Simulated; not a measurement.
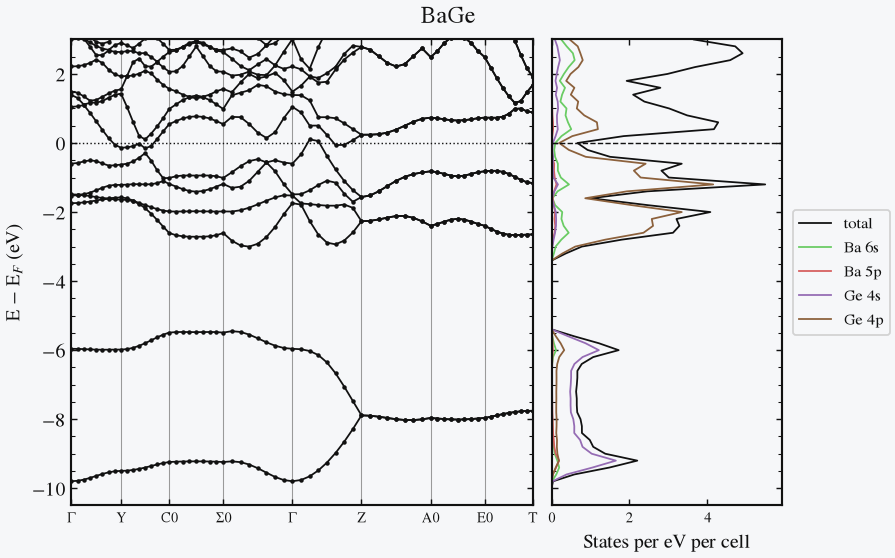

Band structure and density of states. Energies are counted from the Fermi level. The path runs straight from each named point to the next. The partial curves are projected on atomic shells; they sum to less than the total at higher energies, where shells without a projector contribute.

The input:

```
crystal:
  lattice:
    - [2.5285, -5.971, 0.0]
    - [2.5285, 5.971, 0.0]
    - [0.0, 0.0, 4.299]
  atoms:
    - { symbol: Ba, position: [0.86, 0.14, 0.75] }
    - { symbol: Ba, position: [0.14, 0.86, 0.25] }
    - { symbol: Ge, position: [0.564, 0.436, 0.75] }
    - { symbol: Ge, position: [0.436, 0.564, 0.25] }
kpoints:
  mp_grid: { grid: [7, 7, 8] }
  band_path:
    path:
      - [0.0, 0.0, 0.0]
      - [-0.5, 0.5, 0.0]
      - [-0.2948303142, 0.7051696858, 0.0]
      - [0.2948303142, 0.2948303142, 0.0]
      - [0.0, 0.0, 0.0]
      - [0.0, 0.0, 0.5]
      - [0.2948303142, 0.2948303142, 0.5]
      - [-0.2948303142, 0.7051696858, 0.5]
      - [-0.5, 0.5, 0.5]
    npoints: 8
scf:
  occupations: { method: fermi_dirac, width: 0.05 }
hamiltonian:
  xc: pbe
  pseudopotentials: { kind: all_electron, lapw: { basis_error: 0.0005 } }
output:
  forces: true
  stress: true
  eigenvalues: true
  fatbands: true
  populations: true
  dos: { projected: true, de: 0.2, e_range: [-14, 8] }
```

Question: Metal, semiconductor or insulator?

Answer: A metal: 2 bands cross the Fermi level along this path.

Question: What is the density of states at the Fermi level?

Answer: The density of states at the Fermi level isn't well fixed here: it changes fast, and within 0.3 eV it runs from 0.67 to 3 per eV and cell.

The run behind this (4 atoms in its input) took 4.9 min (wall time) on one thread (processor not recorded). The program was a development build.
